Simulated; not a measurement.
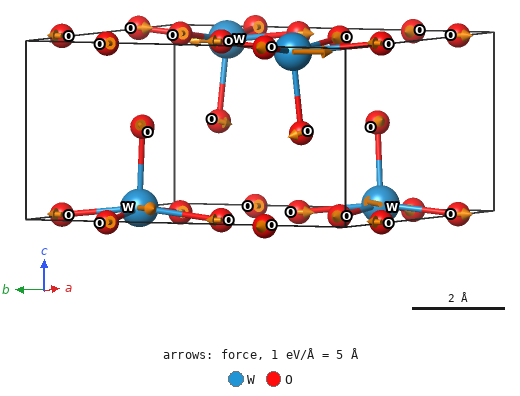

Starting geometry of solid WO3 (built on the database_113 type) with the computed forces as orange arrows. Style: ball-and-stick. Shown: the cell of the calculation, from a free direction.

Case: structure listed in a database for this formula (P-42_1m, No. 113).

All numbers below come from DFT PBE, scalar-relativistic, plane waves, PAW. (plane-wave cutoff 420 eV; k-point mesh 4 × 4 × 8; occupations gaussian; smearing width 0.02 eV; no spin polarisation; cell and atoms relaxed; force threshold 0.01 eV/Å; at most 80 steps)

**Is this structure relaxed? If not, where do the atoms go?**

It isn't relaxed: the largest force vector, on W atoms, is 0.19 eV/Å. The final displacements follow the starting forces only in part (cosine between the two patterns 0.70). After 7 accepted moves (9 points after the start) the energy has fallen by 0.9 meV per atom. The largest force component goes from 0.13 to 0.00063 eV/Å. The pressure goes from 0.06 to 0.00 GPa. The SCF was repeated twice at an unchanged geometry on a basis and grid sized afresh for the cell, which shifted the energy by less than 0.05 meV per atom at most. The largest moves relative to the cell, 0.040 Å, are those of W atoms. Largest moves by element: W 0.040 Å, O 0.029 Å. The drawn cell changes as follows: a = b 7.671 → 7.627 Å (−0.6 %), c 3.895 → 3.937 Å (+1.1 %); the volume changes by −0.1 %. Near-neighbour distances that change, for instance: O–W 2.128 → 2.175 Å, O–W 2.064 → 2.029 Å, O–W 1.805 → 1.822 Å, O–W 1.786 → 1.772 Å. Bond angles that change, for instance: O–W–O 168.7° → 172.1°, W–O–W 168.7° → 172.1°, O–W–O 91.3° → 93.7°. The space group stays P-42_1m (No. 113). Cost: 4.8 min on 1 thread of Intel(R) Xeon(R) 6975P-C (Granite Rapids), on a shared host, peak memory 0.71 GiB.
